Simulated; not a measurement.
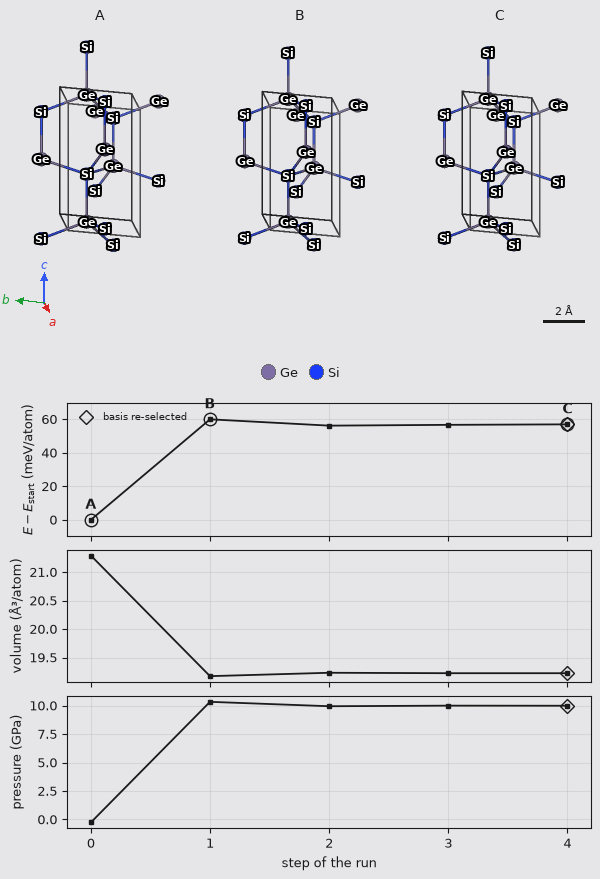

Frames of a relaxation of solid SiGe (set up in P6_3mc), marked on the history of the run. The picture is a ball-and-stick view of the cell of the calculation, seen from a free direction.

The run lets cell and atoms move.

The calculation used Kohn-Sham DFT of a periodic cell, PBEsol, built-in PAW.

Input
```yaml
crystal:
  lattice:
    - [3.9044512986, 0.0, 0.0]
    - [-1.9522256493, 3.3813540124, 0.0]
    - [0.0, 0.0, 6.450783]
  atoms:
    - { symbol: Ge, position: [0.3333333333, 0.6666666667, 0.000392] }
    - { symbol: Ge, position: [0.6666666667, 0.3333333333, 0.500392] }
    - { symbol: Si, position: [0.3333333333, 0.6666666667, 0.374607] }
    - { symbol: Si, position: [0.6666666667, 0.3333333333, 0.874607] }
hamiltonian:
  xc: pbesol
  pseudopotentials: { kind: paw }
kpoints:
  mp_grid: { grid: [8, 8, 4] }
scf:
  occupations: { method: fermi_dirac, width: 0.05 }
output:
  forces: true
  stress: true
  eigenvalues: true
  write_density: true
  write_potential: true
  elf: true
  volumetric_format: npy
relax:
  f_tol: 0.01
  max_steps: 40
  cell: { stress_tol: 0.05, p_target: 10.0 }
```

Launched with:
```bash
dft run input.yaml --threads 2 --pin off --max-ram 5632MiB --backend cpu --events-out ev --progress --plain --runs-dir out
```

### Describe the path.

Over 3 accepted moves (4 points after the start) the energy rises by 56.9 meV per atom. With the target pressure of 10 GPa, the enthalpy E + pV changes by −72.1 meV per atom. The largest force component goes from 0.011 to 0.00054 eV/Å. The pressure goes from −0.26 to 9.99 GPa. At 1 point the geometry stayed and the basis and grid were re-selected for the new cell (energy shift of 0.3 meV per atom at most each time). No atom moves by more than 0.005 Å relative to the cell. The volume changes by −9.7 %, with a = b 3.904 → 3.772 Å (−3.4 %), c 6.451 → 6.240 Å (−3.3 %). Among the contacts that change: Ge–Si 2.414 → 2.330 Å, Ge–Si 2.396 → 2.317 Å. The space group stays P6_3mc (No. 186). Cost: 14 s on 2 threads of Arm Neoverse V2, with other jobs on the host, peak memory 0.35 GiB. Energy changes below include the shifts from bases selected anew. From step 0 to 1: volume −10.0 %, energy +59.9 meV per atom. From step 1 to 4: volume +0.3 %, energy −3.0 meV per atom.
